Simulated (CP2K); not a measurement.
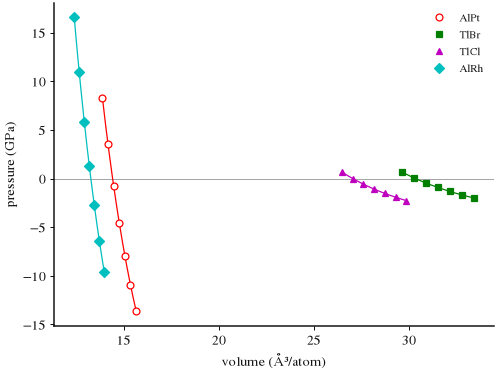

The figure shows the pressure against volume, with one curve for each compound, for AlPt, AlRh, TlBr and TlCl (all in space group Pm-3m (No. 221)).

Method: DFT in Gaussian orbitals with a plane-wave density, no spin polarisation; energies at scaled volumes of the given cell, shape and fractions fixed, counted from the fit's minimum, third-order Birch-Murnaghan fit (CP2K 2026.2). Level: PBEsol.

```csv
setting,value
occupations,Fermi–Dirac
smearing width,0.05 eV
potentials,GTH PBE with UZH TZVP basis
density cutoff,6123 eV
```

Settings that differ: AlPt: k mesh 9×9×9; TlBr: k mesh 7×7×7; TlCl: k mesh 7×7×7; AlRh: k mesh 9×9×9.

Order the curves by fitted equilibrium volume, smallest first.

Answer. AlRh 13.279, AlPt 14.423, TlCl 27.053, TlBr 30.350 Å³/atom.

For AlPt: how does the pressure vary with volume?

Answer. It falls from 8.30 GPa at volume 13.89 Å³/atom to −13.61 GPa at 15.66 Å³/atom, and changes sign near 14.43 Å³/atom.

For TlBr: what does the pressure do across the range?

Answer. It falls from 0.68 GPa at volume 29.63 Å³/atom to −1.99 GPa at 33.41 Å³/atom, and changes sign near 30.36 Å³/atom.

For TlCl: what does the pressure do across the range?

Answer. It falls from 0.66 GPa at volume 26.49 Å³/atom to −2.27 GPa at 29.87 Å³/atom, and changes sign near 27.05 Å³/atom.

Keep in mind: spin-orbit coupling left out, heavy elements (AlPt, TlBr, TlCl).

Run times: 4 timed runs behind this (PBEsol equation of state; inputs of 2 atoms) took 2.6 to 8.7 min of wall time each, on one thread of Arm Neoverse V2 or Intel Xeon 6975P-C (Granite Rapids). The hosts were shared with other jobs, which can slow a run.
